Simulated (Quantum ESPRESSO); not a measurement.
## Energy of TiNi along an even scaling of the cell

System: TiNi (2 atoms in the cell).
Method: Kohn-Sham DFT of a periodic cell, PBEsol, GBRV 1.5 PBEsol, spin-polarised (Quantum ESPRESSO 7.5).

The 7 runs differ only in the geometry, by an even scaling of the cell at fixed fractional positions. The structure derives from a Materials Project entry.

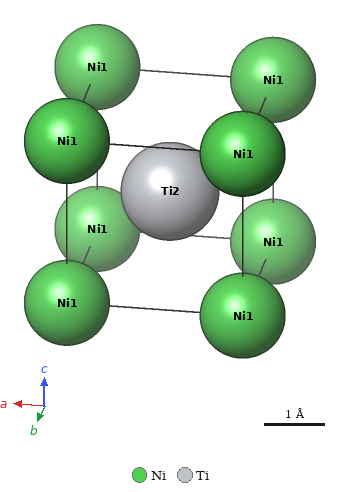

Figure 1. The structure of run 4 (spheres-only view of the cell of the calculation, seen at an oblique angle; atoms are numbered from 1 in the order of the input). An atom can appear more than once, as a periodic image.

### Input file of run 4
```
&CONTROL
  calculation = 'scf'
  prefix = 'pwscf'
  outdir = './tmp'
  pseudo_dir = './pseudo'
  tprnfor = .true.
  tstress = .true.
  disk_io = 'low'
/
&SYSTEM
  ibrav = 0
  nat = 2
  ntyp = 2
  ecutwfc = 45
  ecutrho = 360
  nbnd = 25
  occupations = 'smearing'
  smearing = 'fd'
  degauss = 0.00367493
  nspin = 2
  starting_magnetization(1) = 0.0556
  starting_magnetization(2) = 0.0833
/
&ELECTRONS
  conv_thr = 4d-10
  electron_maxstep = 120
  mixing_beta = 0.3
/
ATOMIC_SPECIES
Ni    58.6934 ni_pbesol_v1.4.uspp.F.UPF
Ti    47.8670 ti_pbesol_v1.4.uspp.F.UPF
CELL_PARAMETERS angstrom
   2.9880661300    0.0000000000    0.0000000000
   0.0000000000    2.9880661300    0.0000000000
   0.0000000000    0.0000000000    2.9880661300
ATOMIC_POSITIONS crystal
Ni     0.0000000000    0.0000000000    0.0000000000
Ti     0.5000000000    0.5000000000    0.5000000000
K_POINTS automatic
9 9 9 0 0 0
```

### File pp_density.in of run 4
```
&INPUTPP
  prefix = 'pwscf'
  outdir = './tmp'
  filplot = 'density.dat'
  plot_num = 0
/
&PLOT
  nfile = 1
  filepp(1) = 'density.dat'
  iflag = 3
  output_format = 6
  fileout = 'density.cube'
/
```

### File pp_potential.in of run 4
```
&INPUTPP
  prefix = 'pwscf'
  outdir = './tmp'
  filplot = 'potential.dat'
  plot_num = 11
/
&PLOT
  nfile = 1
  filepp(1) = 'potential.dat'
  iflag = 3
  output_format = 6
  fileout = 'potential.cube'
/
```

### File pp_spin.in of run 4
```
&INPUTPP
  prefix = 'pwscf'
  outdir = './tmp'
  filplot = 'spin.dat'
  plot_num = 6
/
&PLOT
  nfile = 1
  filepp(1) = 'spin.dat'
  iflag = 3
  output_format = 6
  fileout = 'spin.cube'
/
```

Command:
```bash
OMP_NUM_THREADS=1 mpirun -n 2 pw.x -nk 2 -in pw.in > pw.out
OMP_NUM_THREADS=1 mpirun -n 1 pp.x -in pp_density.in > pp_density.out
OMP_NUM_THREADS=1 mpirun -n 1 pp.x -in pp_potential.in > pp_potential.out
OMP_NUM_THREADS=1 mpirun -n 1 pp.x -in pp_spin.in > pp_spin.out
```

Run 5 has the same physical settings and fractional positions; its lattice vectors (Å) are:
```
   3.007855    0.000000    0.000000
   0.000000    3.007855    0.000000
   0.000000    0.000000    3.007855
```

### Results, with one run withheld

| run | volume per atom (Å³) | free energy per atom, from the lowest run given (meV) | pressure (GPa) |
| --- | --- | --- | --- |
| 1 | 12.539 | 14.22 | 8.28 |
| 2 | 12.806 | 3.75 | 4.05 |
| 3 | 13.073 | 0.00 | 0.22 |
| 4 | 13.340 | 2.27 | −3.19 |
| 5 | 13.606 | ? | ? |
| 6 | 13.873 | 22.50 | −9.04 |
| 7 | 14.140 | 39.42 | −11.51 |

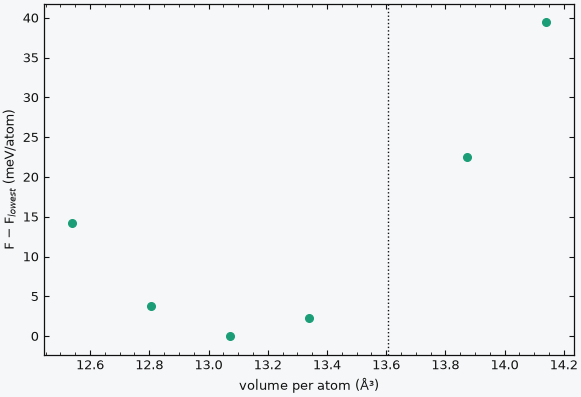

Figure 2. Free energy per atom of the runs given; the dotted line marks run 5.

Fit the runs given and predict run 5.

A cubic polynomial in V^(−2/3) (the Birch–Murnaghan form), fitted to the 6 runs given, misses them by at most 0.01 meV per atom. With x = V^(−2/3) − 0.17836 Å⁻², it reads F = 1.2095 − 1574.5 x + 4.9676e+05 x² + 3.8678e+05 x³ (meV per atom). At run 5 it gives 9.94 meV per atom, and the run itself gives 9.94. The slope of the fit gives a pressure −dF/dV of −6.12 GPa there, and the run prints −6.27 GPa. The two needn't agree exactly: the fit is approximate, and the printed stress is taken on a finite basis. The fit has its minimum at 13.101 Å³ per atom, where V d²F/dV² gives 175 GPa: the bulk modulus at this level, since symmetry fixes the shape and the positions.

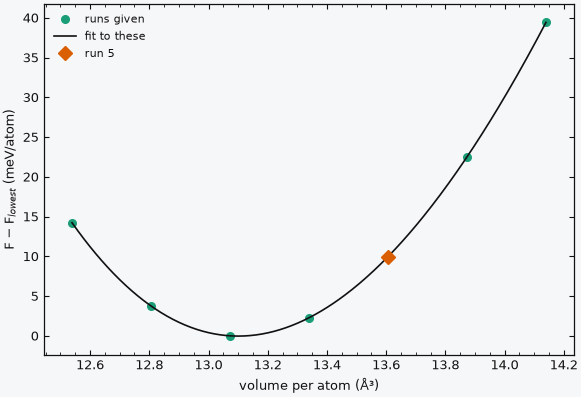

Figure 3. The fit and the withheld run.

### Some lines of the output (run 5)
```
[...]
     total energy              =    -462.28458279 Ry
     total energy              =    -462.28461378 Ry
     total energy              =    -462.28461452 Ry
     total energy              =    -462.28461548 Ry
     total energy              =    -462.28461510 Ry
     total energy              =    -462.28461623 Ry
     total energy              =    -462.28461641 Ry
     total energy              =    -462.28461640 Ry
     total energy              =    -462.28461645 Ry
     the Fermi energy is    15.8564 ev
!    total energy              =    -462.28461646 Ry
     The total energy is F=E-TS. E is the sum of the following terms:
     Computing stress (Cartesian axis) and pressure
          total   stress  (Ry/bohr**3)                   (kbar)     P=      -62.71
```

Notes on the run: negative rho.

Time and hardware: 7 timed runs behind this (PBEsol single point; inputs of 2 atoms) needed 19 to 28 s of wall time each (median 26 s), on 2 MPI ranks of Arm Neoverse V2. The hosts were shared with other jobs.
